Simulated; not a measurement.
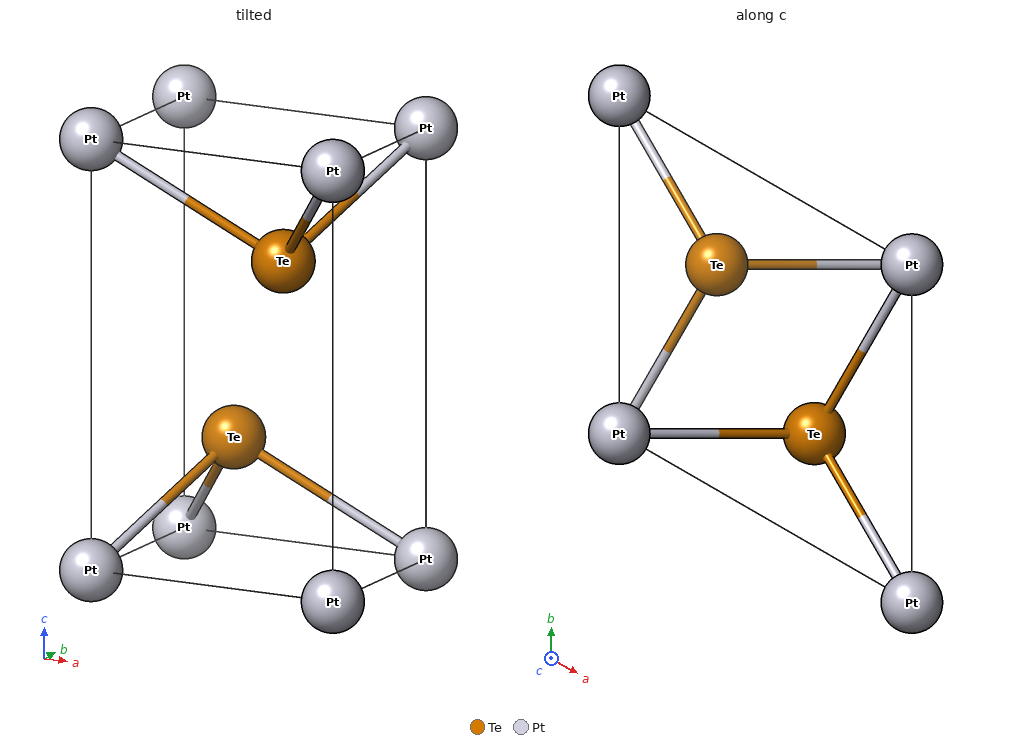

The image is a ball-and-stick drawing of a crystal, viewed slightly off an axis and along the c axis. The wireframe shows the conventional unit cell. Cell: a = 4.05 Å, b = 4.05 Å, c = 5.09 Å, α = 90.00°, β = 90.00°, γ = 120.00°.

Origin of the cell: a structure as deposited in the Crystallography Open Database. Earlier steps of the study may have refined or changed the cell and positions. It was run through an electronic-structure code as a DFT input.

Give a description of the structure.

Answer. The stoichiometry is Te$_{2}$Pt. The atoms follow space group P-3m1 (No. 164); the Bravais lattice is primitive hexagonal. The structure is of the kind named cadmium iodide (CdI₂, 1T) type. In the cell are 2 Te, 1 Pt, which makes 1 formula unit. The coordination shell of Te holds three Pt in a trigonal pyramidal arrangement at about 2.7 Å. About every Pt there are six Te in a distorted octahedral arrangement at about 2.7 Å. The contacts within bonding distance build Te2Pt layers parallel to (001).

The numbers come from DFT PBE+D3(BJ), scalar-relativistic, plane waves, PAW, using a 420 eV plane-wave basis, k-point mesh 12×12×8, Gaussian smearing of 0.1 eV, no spin polarisation.

Does it come out as a metal, or with a gap?

Answer. No gap: in this calculation bands cross the Fermi level.

Give the Bader charge of each element.

Answer. Te +0.24 e; Pt -0.48 e.

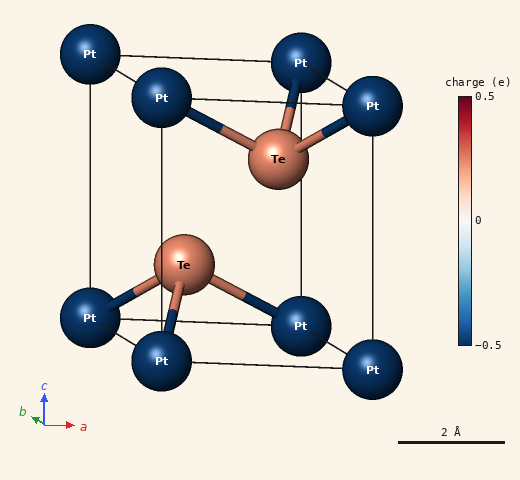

The atoms coloured by those charges. The run's cell of 3 atoms is drawn.

Is the structure in equilibrium?

Answer. Yes. All forces vanish to within 0.01 eV/Å. The pressure is 0.0 GPa, close to zero.

The PBE+D3(BJ) single point behind this (3 atoms in its input) took 64 s on one thread of Arm Neoverse V2. The command was `dft run input.yaml --threads 1 --pin off --max-ram 2560MiB --backend cpu --events-out ev --progress --plain --runs-dir out`. The host was shared, so the time is rough. The program was a development build.
